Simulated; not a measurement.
# La2AlNi9: single-point calculation (part 1 of 2)

The run: single-point calculation of La2AlNi9 (12 atoms in the cell). Method and program: DFT PBEsol, scalar-relativistic, plane waves, PAW, spin-polarised.

The structure derives from a Materials Project entry. Figures and captions count atoms from 1; the log counts them from 0 in places.

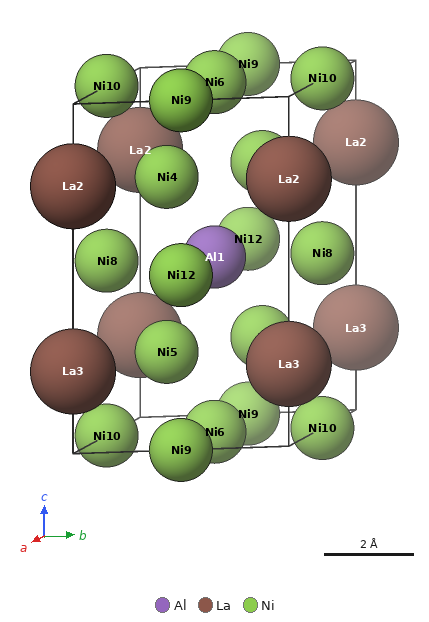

**Figure 1.** The structure (spheres-only view of the cell of the calculation, seen slightly off an axis; atoms are numbered from 1 in the order of the input). An atom can appear more than once, as a periodic image.

### Summary

- outcome: converged
- space group (tolerance 0.01 Å): Cmmm (65)
- electrons treated: 187
- free energy: −65096.1748 eV
- Fermi energy: 15.326 eV
- gap on the k-point mesh: none (metallic)
- net moment of the cell: 0.00 μB
- integrated absolute moment: 0.00 μB
- pressure: −4.14 GPa
- largest force (length of the vector): 0.094 eV/Å
- hardware: 8 threads of Arm Neoverse V2, 24 GiB of memory available, shared host
- wall time: 14 s (CPU time 1.8 min)
- peak memory: 1.3 GiB

The electronic state found may not be the lowest one. Warnings of the run: some starting moments were not kept.

### Input
```yaml
crystal:
  lattice:
    - [2.51854151, -4.28251745, 0.0]
    - [2.51854151, 4.28251745, 0.0]
    - [0.0, 0.0, 8.01379156]
  atoms:
    - { symbol: Al, position: [0.5, 0.5, 0.5] }
    - { symbol: La, position: [0.0, 0.0, 0.76483521] }
    - { symbol: La, position: [0.0, 0.0, 0.23516479] }
    - { symbol: Ni, position: [0.66916281, 0.33083719, 0.75029372], spin: 0.8 }
    - { symbol: Ni, position: [0.66916281, 0.33083719, 0.24970628], spin: 0.8 }
    - { symbol: Ni, position: [0.5, 0.5, 0.0], spin: 0.8 }
    - { symbol: Ni, position: [0.33083719, 0.66916281, 0.75029372], spin: 0.8 }
    - { symbol: Ni, position: [0.5, 0.0, 0.5], spin: 0.8 }
    - { symbol: Ni, position: [0.0, 0.5, 0.0], spin: 0.8 }
    - { symbol: Ni, position: [0.5, 0.0, 0.0], spin: 0.8 }
    - { symbol: Ni, position: [0.33083719, 0.66916281, 0.24970628], spin: 0.8 }
    - { symbol: Ni, position: [0.0, 0.5, 0.5], spin: 0.8 }
basis:
  ecutwfc: 420
kpoints:
  mp_grid: { grid: [4, 4, 2] }
hamiltonian:
  xc: pbesol
scf:
  occupations: { method: gaussian, width: 0.1 }
  lower_state_search: "off"
output:
  forces: true
  stress: true
  eigenvalues: true
  populations: true
magnetization:
  spin_polarized: true
```

Run as:
```bash
dft run input.yaml --threads 8 --pin off --max-ram 14336MiB --backend cpu --events-out ev --progress --plain --runs-dir out
```

### The program's output
```
La: projections on atomic orbitals take those of the free atom [Kr 4d10] 4f0 5s2 5p6 5d1 6s2, of charge +0.00 (hamiltonian.pseudopotentials.projection_atoms); the dataset's partial waves leave at most 1.9e-5 of an orbital's norm unspanned inside its sphere
Engine: dft, aarch64-unknown-linux-gnu
Pseudopotentials: kind: paw
Pseudopotential: Al, paw, valence charge 3, recommended cutoff 420 eV (normal), Al.paw
Pseudopotential: La, paw, valence charge 11, recommended cutoff 420 eV (normal), La.paw
Pseudopotential: Ni, paw, valence charge 18, recommended cutoff 420 eV (normal), Ni.paw
Functional definition: PBEsol
  exchange = pbesol_x
  correlation = pbesol_c
Crystal: 12 atoms, lattice volume = 172.869 Å³
Basis set: ecut = 420 eV, 3393 PW (Γ), exchange–correlation on 72×72×108 points (8 copies of the dense FFT grid, shifted against one another)
Bands: 117, of which v1, the nominal top of the filled ones, is band 94 counted from 1 (93 counted from 0)
Symmetry: 8 space group operations
Space group: Cmmm (ITA 65), of the structure as read, at distance tolerance 5.6e-5 Å
Magnetic group: BNS 65.481 (UNI 579), of the structure as read, at distance tolerance 5.6e-5 Å
k-points: 14 of 32
Non-local potential: Al, projectors of the file, l = 0: 2, l = 1: 2, l = 2: 1
Non-local potential: La, projectors of the file, l = 0: 3, l = 1: 2, l = 2: 2, l = 3: 3
Non-local potential: Ni, projectors of the file, l = 0: 3, l = 1: 2, l = 2: 3, l = 3: 1
PAW form: soft (Blöchl's): semilocal exchange-correlation on the pseudo side does not see the compensation charge
PAW frozen core: Al, regenerated for the run's functional, and the local potential with it (the file was generated under x = pbe(κ = 0.804, μ = 0.2195149727645171), c = pbe(β = 0.06672455060314922))
PAW frozen core: La, regenerated for the run's functional, and the local potential with it (the file was generated under x = pbe(κ = 0.804, μ = 0.2195149727645171), c = pbe(β = 0.06672455060314922))
PAW frozen core: Ni, regenerated for the run's functional, and the local potential with it (the file was generated under x = pbe(κ = 0.804, μ = 0.2195149727645171), c = pbe(β = 0.06672455060314922))
PAW one-centre angular grid: Al, 110 points (default); XC on 64 Gauss nodes
PAW one-centre angular grid: La, 590 points (default); XC on 64 Gauss nodes
PAW one-centre angular grid: Ni, 590 points (default); XC on 64 Gauss nodes
Initial density: superposition of atomic densities (chi_scale 0.1, normalization cell, long waves kept (reshape's long-wave potential 0.01 eV rms))
Starting moments: Σ|m| = 7.2 μB on 9 of 12 sites
Initial wavefunctions: pseudopotential atomic-orbital guess
Functional: x = pbesol(κ = 0.804, μ = 0.12345679012345678), c = pbesol(β = 0.046)
SCF iter   1: F=—  HF=-65096.722259 eV  |F-HF|=—  |Δ(HF+E_count)|=         —  Δρ=6.90e-2 (↑6.90e-2 ↓4.90e-2)  dr2=1.17e1  dr2_m=2.04e0  M=3.206 μB ∫|m|=4.302 μB  β_m=0.30  ethr=3.10e-3  ⟨swp⟩=5.4  Hψ=10725  notcnv=0
preconditioner: auto → Kerker (q_TF=auto, 2.764 Å⁻¹)  [metal: Δε(μ)=0.014 eV  Ē_g=5.910 eV  σ=0.100 eV  W_gap=0.08  n_scr=62 (ndim 8)  ℏωp=29.8 eV  f_vac=0.000  D(μ)=9.68/eV (n_scr^D=98)]
spin=Collinear: Kerker preconditioning applied to the charge; magnetization (m = ρ↑ − ρ↓) channel mixes plain (no charge-response kernel on spin).
SCF iter   2: F=—  HF=-65096.688084 eV  |F-HF|=—  |Δ(HF+E_count)|=   3.42e-2  Δρ=7.91e-2 (↑3.66e-2 ↓7.91e-2)  dr2=1.43e1  dr2_m=2.30e0  M=2.224 μB ∫|m|=3.175 μB  β_m=0.30  ethr=3.10e-3  ⟨swp⟩=2.3  Hψ=6381  notcnv=0  defer=432
SCF iter   3: F=—  HF=-65096.112690 eV  |F-HF|=—  |Δ(HF+E_count)|=   5.75e-1  Δρ=3.92e-2 (↑1.94e-2 ↓3.92e-2)  dr2=2.03e0  dr2_m=1.11e0  M=2.219 μB ∫|m|=3.199 μB  β_m=0.30  ethr=3.10e-3  ⟨swp⟩=2.4  Hψ=4299  notcnv=0  defer=430
SCF iter   4: F=—  HF=-65096.172430 eV  |F-HF|=—  |Δ(HF+E_count)|=   5.97e-2  Δρ=2.71e-2 (↑2.11e-2 ↓2.71e-2)  dr2=1.59e0  dr2_m=7.09e-1  M=1.998 μB ∫|m|=2.967 μB  β_m=0.30  ethr=1.09e-3  ⟨swp⟩=2.0  Hψ=3954  notcnv=0  defer=397
SCF iter   5: F=—  HF=-65096.235293 eV  |F-HF|=—  |Δ(HF+E_count)|=   6.29e-2  Δρ=3.03e-2 (↑2.43e-2 ↓3.03e-2)  dr2=2.83e0  dr2_m=4.37e-1  M=2.025 μB ∫|m|=2.882 μB  β_m=0.30  ethr=8.51e-4  ⟨swp⟩=2.7  Hψ=4505  notcnv=0  defer=405
SCF iter   6: F=—  HF=-65096.076634 eV  |F-HF|=—  |Δ(HF+E_count)|=   1.59e-1  Δρ=1.52e-2 (↑1.45e-2 ↓1.52e-2)  dr2=8.73e-2  dr2_m=3.11e-1  M=1.800 μB ∫|m|=2.642 μB  β_m=0.30  ethr=8.51e-4  ⟨swp⟩=2.0  Hψ=4013  notcnv=0  defer=433
SCF iter   7: F=—  HF=-65096.101848 eV  |F-HF|=—  |Δ(HF+E_count)|=   2.52e-2  Δρ=1.41e-2 (↑1.23e-2 ↓1.41e-2)  dr2=2.58e-1  dr2_m=2.28e-1  M=1.664 μB ∫|m|=2.475 μB  β_m=0.30  ethr=4.67e-5  ⟨swp⟩=2.0  Hψ=5877  notcnv=0  defer=434
SCF iter   8: F=—  HF=-65096.109335 eV  |F-HF|=—  |Δ(HF+E_count)|=   7.49e-3  Δρ=1.12e-2 (↑1.12e-2 ↓8.92e-3)  dr2=7.10e-2  dr2_m=1.44e-1  M=1.611 μB ∫|m|=2.371 μB  β_m=0.30  ethr=4.67e-5  ⟨swp⟩=2.0  Hψ=4040  notcnv=0  defer=434
SCF iter   9: F=—  HF=-65096.121990 eV  |F-HF|=—  |Δ(HF+E_count)|=   1.27e-2  Δρ=1.07e-2 (↑1.07e-2 ↓5.83e-3)  dr2=4.10e-2  dr2_m=1.05e-1  M=1.531 μB ∫|m|=2.249 μB  β_m=0.30  ethr=3.80e-5  ⟨swp⟩=1.7  Hψ=3234  notcnv=0  defer=434
SCF iter  10: F=—  HF=-65096.130284 eV  |F-HF|=—  |Δ(HF+E_count)|=   8.29e-3  Δρ=8.18e-3 (↑8.18e-3 ↓7.23e-3)  dr2=1.38e-2  dr2_m=9.17e-2  M=1.418 μB ∫|m|=2.097 μB  β_m=0.30  ethr=2.19e-5  ⟨swp⟩=1.6  Hψ=3629  notcnv=0  defer=434
SCF iter  11: F=—  HF=-65096.133110 eV  |F-HF|=—  |Δ(HF+E_count)|=   2.83e-3  Δρ=7.38e-3 (↑6.30e-3 ↓7.38e-3)  dr2=1.81e-3  dr2_m=7.39e-2  M=1.336 μB ∫|m|=1.971 μB  β_m=0.30  ethr=7.38e-6  ⟨swp⟩=1.6  Hψ=3601  notcnv=0  defer=434
SCF iter  12: F=—  HF=-65096.139264 eV  |F-HF|=—  |Δ(HF+E_count)|=   6.15e-3  Δρ=6.46e-3 (↑6.39e-3 ↓6.46e-3)  dr2=3.04e-3  dr2_m=6.49e-2  M=1.244 μB ∫|m|=1.843 μB  β_m=0.30  ethr=9.66e-7  ⟨swp⟩=2.0  Hψ=5556  notcnv=0  defer=434
Mixer restart at iter 12: flushing history
spin-set hold released at iteration 12 (site moments contracting): the magnetisation degrees of freedom join the quasi-Newton model from the next iteration; the mixer history was flushed
SCF iter  13: F=—  HF=-65096.143438 eV  |F-HF|=—  |Δ(HF+E_count)|=   4.17e-3  Δρ=5.90e-3 (↑5.90e-3 ↓5.71e-3)  dr2=5.23e-3  dr2_m=5.20e-2  M=1.179 μB ∫|m|=1.738 μB  β_m=0.65  ethr=9.66e-7  ⟨swp⟩=2.0  Hψ=4311  notcnv=0  defer=433
SCF iter  14: F=—  HF=-65096.157442 eV  |F-HF|=—  |Δ(HF+E_count)|=   1.40e-2  Δρ=8.87e-3 (↑6.84e-3 ↓8.87e-3)  dr2=1.98e-1  dr2_m=5.70e-2  M=0.939 μB ∫|m|=1.442 μB  β_m=0.15  ethr=9.66e-7  ⟨swp⟩=2.0  Hψ=5884  notcnv=0  defer=433  recentre
SCF iter  15: F=—  HF=-65096.152559 eV  |F-HF|=—  |Δ(HF+E_count)|=   4.88e-3  Δρ=5.28e-3 (↑5.28e-3 ↓4.99e-3)  dr2=4.55e-3  dr2_m=4.05e-2  M=0.954 μB ∫|m|=1.421 μB  β_m=0.15  ethr=9.66e-7  ⟨swp⟩=2.0  Hψ=5794  notcnv=0  defer=433
SCF iter  16: F=—  HF=-65096.163815 eV  |F-HF|=—  |Δ(HF+E_count)|=   1.13e-2  Δρ=3.82e-3 (↑3.49e-3 ↓3.82e-3)  dr2=4.60e-3  dr2_m=2.00e-2  M=0.637 μB ∫|m|=0.963 μB  β_m=0.30  ethr=9.66e-7  ⟨swp⟩=2.0  Hψ=5482  notcnv=0  defer=433
SCF iter  17: F=—  HF=-65096.174347 eV  |F-HF|=—  |Δ(HF+E_count)|=   1.05e-2  Δρ=1.72e-3 (↑1.72e-3 ↓1.54e-3)  dr2=6.11e-3  dr2_m=2.32e-3  M=-0.089 μB ∫|m|=0.120 μB  β_m=0.52  ethr=9.66e-7  ⟨swp⟩=2.7  Hψ=5821  notcnv=0  defer=433
SCF iter  18: F=—  HF=-65096.174643 eV  |F-HF|=—  |Δ(HF+E_count)|=   2.97e-4  Δρ=5.39e-4 (↑5.39e-4 ↓4.99e-4)  dr2=4.81e-4  dr2_m=3.28e-4  M=0.041 μB ∫|m|=0.071 μB  β_m=0.65  ethr=9.66e-7  ⟨swp⟩=2.0  Hψ=4429  notcnv=0  defer=433
SCF iter  19: F=—  HF=-65096.175142 eV  |F-HF|=—  |Δ(HF+E_count)|=   4.98e-4  Δρ=1.18e-3 (↑1.06e-3 ↓1.18e-3)  dr2=6.43e-3  dr2_m=1.28e-4  M=0.039 μB ∫|m|=0.060 μB  β_m=0.44  ethr=2.57e-7  ⟨swp⟩=2.0  Hψ=5459  notcnv=0  defer=433  recentre
SCF iter  20: F=—  HF=-65096.174801 eV  |F-HF|=—  |Δ(HF+E_count)|=   3.40e-4  Δρ=2.90e-4 (↑2.74e-4 ↓2.90e-4)  dr2=2.43e-4  dr2_m=7.37e-5  M=0.027 μB ∫|m|=0.042 μB  β_m=0.53  ethr=2.57e-7  ⟨swp⟩=2.0  Hψ=5386  notcnv=0  defer=433
SCF iter  21: F=—  HF=-65096.174812 eV  |F-HF|=—  |Δ(HF+E_count)|=   1.07e-5  Δρ=1.37e-4 (↑1.28e-4 ↓1.37e-4)  dr2=5.76e-5  dr2_m=8.81e-6  M=0.000 μB ∫|m|=0.007 μB  β_m=0.51  ethr=1.30e-7  ⟨swp⟩=2.0  Hψ=4346  notcnv=0  defer=433
SCF iter  22: F=—  HF=-65096.174813 eV  |F-HF|=—  |Δ(HF+E_count)|=   1.03e-6  Δρ=8.94e-5 (↑6.22e-5 ↓8.94e-5)  dr2=1.34e-5  dr2_m=5.72e-6  M=-0.004 μB ∫|m|=0.007 μB  β_m=0.72  ethr=3.08e-8  ⟨swp⟩=2.0  Hψ=4730  notcnv=0  defer=435
SCF iter  23: F=—  HF=-65096.174815 eV  |F-HF|=—  |Δ(HF+E_count)|=   1.72e-6  Δρ=4.37e-5 (↑3.52e-5 ↓4.37e-5)  dr2=5.48e-6  dr2_m=9.04e-7  M=0.001 μB ∫|m|=0.002 μB  β_m=0.81  ethr=7.16e-9  ⟨swp⟩=2.0  Hψ=4997  notcnv=0  defer=435
SCF iter  24: F=—  HF=-65096.174817 eV  |F-HF|=—  |Δ(HF+E_count)|=   1.90e-6  Δρ=8.81e-5 (↑8.81e-5 ↓7.73e-5)  dr2=3.75e-5  dr2_m=2.72e-7  M=0.000 μB ∫|m|=0.001 μB  β_m=0.81  ethr=2.93e-9  ⟨swp⟩=2.0  Hψ=5120  notcnv=0  defer=435
SCF iter  25: F=—  HF=-65096.174815 eV  |F-HF|=—  |Δ(HF+E_count)|=   1.52e-6  Δρ=5.04e-5 (↑3.61e-5 ↓5.04e-5)  dr2=1.29e-5  dr2_m=1.16e-7  M=0.000 μB ∫|m|=0.001 μB  β_m=0.63  ethr=2.93e-9  ⟨swp⟩=2.0  Hψ=5027  notcnv=0  defer=432
SCF iter  26: F=—  HF=-65096.174815 eV  |F-HF|=—  |Δ(HF+E_count)|=   4.83e-7  Δρ=1.80e-5 (↑1.80e-5 ↓1.23e-5)  dr2=1.07e-6  dr2_m=6.62e-8  M=0.000 μB ∫|m|=0.001 μB  β_m=0.68  ethr=2.93e-9  ⟨swp⟩=2.0  Hψ=3807  notcnv=0  defer=432
SCF iter  27: F=—  HF=-65096.174815 eV  |F-HF|=—  |Δ(HF+E_count)|=   2.27e-8  Δρ=1.07e-5 (↑1.07e-5 ↓4.72e-6)  dr2=3.98e-7  dr2_m=1.74e-8  M=0.000 μB ∫|m|=0.000 μB  β_m=0.73  ethr=5.74e-10  ⟨swp⟩=1.8  Hψ=3672  notcnv=0  defer=432
iter 28 did not close the SCF: its close was put off for a magnetic moment that had not settled (scf_convergence_deferred on its scf_iter line)
SCF iter  28: F=-65096.174815 eV  HF=-65096.174815 eV  |F-HF|=4.22e-8  |Δ(HF+E_count)|=   1.05e-8  Δρ=3.46e-6 (↑2.30e-6 ↓3.46e-6)  dr2=4.24e-8  dr2_m=1.84e-9  M=0.000 μB ∫|m|=0.000 μB  β_m=0.78  ethr=5.35e-11  ⟨swp⟩=9.1  Hψ=14421  notcnv=0
SCF iter  29: F=—  HF=-65096.174815 eV  |F-HF|=—  |Δ(HF+E_count)|=   1.34e-8  Δρ=7.07e-6 (↑7.07e-6 ↓7.07e-6)  dr2=2.71e-7  dr2_m=4.49e-10  M=0.000 μB ∫|m|=0.000 μB  β_m=0.47  ethr=2.27e-11  ⟨swp⟩=2.0  Hψ=4682  notcnv=0  recentre
iter 30 did not close the SCF: its close was put off for a magnetic moment that had not settled (scf_convergence_deferred on its scf_iter line)
SCF iter  30: F=-65096.174815 eV  HF=-65096.174815 eV  |F-HF|=1.69e-9  |Δ(HF+E_count)|=   1.57e-8  Δρ=9.21e-7 (↑4.34e-7 ↓9.21e-7)  dr2=2.04e-9  dr2_m=3.03e-10  M=-0.000 μB ∫|m|=0.000 μB  β_m=0.74  ethr=2.27e-11  ⟨swp⟩=3.0  Hψ=9219  notcnv=0
SCF iter  31: F=-65096.174815 eV  HF=-65096.174815 eV  |F-HF|=1.25e-9  |Δ(HF+E_count)|=  1.67e-10  Δρ=5.46e-7 (↑5.46e-7 ↓5.00e-7)  dr2=1.23e-9  dr2_m=5.10e-11  M=-0.000 μB ∫|m|=0.000 μB  ethr=1.09e-12  ⟨swp⟩=1.0  Hψ=7468  notcnv=0
WARN: the starting moments were not kept: the SCF closed with an absolute magnetisation of 1.4e-5 μB, where they sum to 7.2 μB in size (9 sites). That is at most 0.1 of that sum. Measured as dr2_m measures the in/out step, that magnetisation stands 7.3e-11 eV from none, at or under the dr2_threshold of 1.0e-7 eV: it is no larger than a step whose dr2_m would equal this threshold. The system may hold no moment; this SCF shows only that its start led to no more than that. To try another start: raise the starting moments (crystal.atoms[].spin, magnetization.per_species, magnetization.initial_magnetization, or on a non-collinear deck that types none of these the spinor_matrix: blocks that start its atoms; where the total moment is fixed, keep their sum and leave initial_magnetization as it is; typed ones take the place of any that the run laid by itself, positive ones on a crystal's lanthanoids without a Hubbard term where scf.initial_density.shell_occupations: [] is typed) or, if the notice of its spin-set hold's release reads "site moments contracting" or "site moments show no strong build", lengthen the hold (scf.mixing.spin_hold: { on: { confirm: 4 } }). Each may lead to a state that holds a moment. A second SCF, from the converged charge density, with the starting moments and any scf.initial_density.shell_occupations laid on it anew, would have followed, and was not run: the deck does not ask for one (magnetization.retry_lost_moments is false, the default). To let it run, set magnetization.retry_lost_moments: true and run the deck again, where that key's refused combinations let it; where memory then withholds it, that run's warning says so.
SCF 1 converged in 31 iterations: F = -65096.174815 eV  dr2 = 1.23e-9
  greatest PAW one-centre occupation: 1.001 electrons in one spin orbital (limit 2), on the Ni atom at site 6 (counted from 0), in its partial waves of l = 1
```

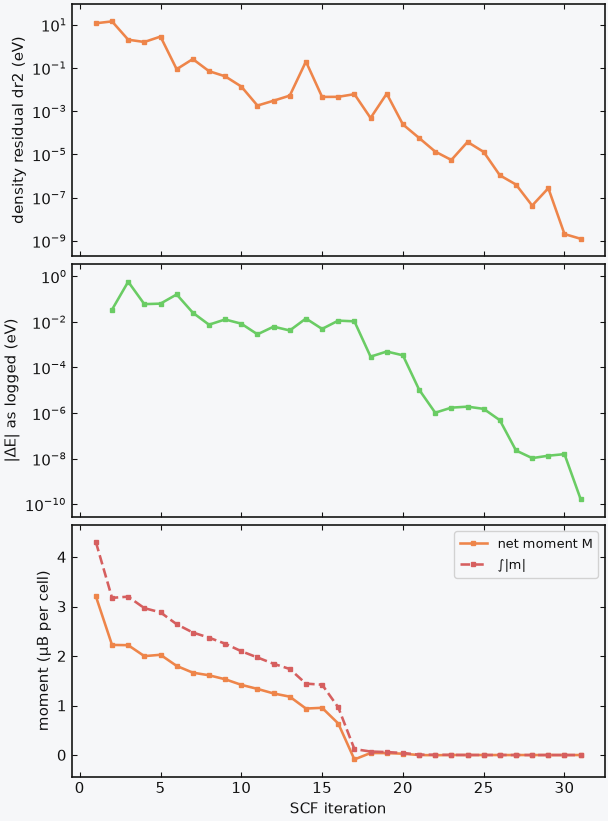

**Figure 2.** Convergence of the self-consistent field: density residual dr2, size of the energy change and magnetic moment against the SCF iteration. The residual falls unevenly and jumps up by a factor of two or more 5 times on the way down. The net moment goes from 3.2 to 0.0 μB per cell, and ∫|m| falls to zero.
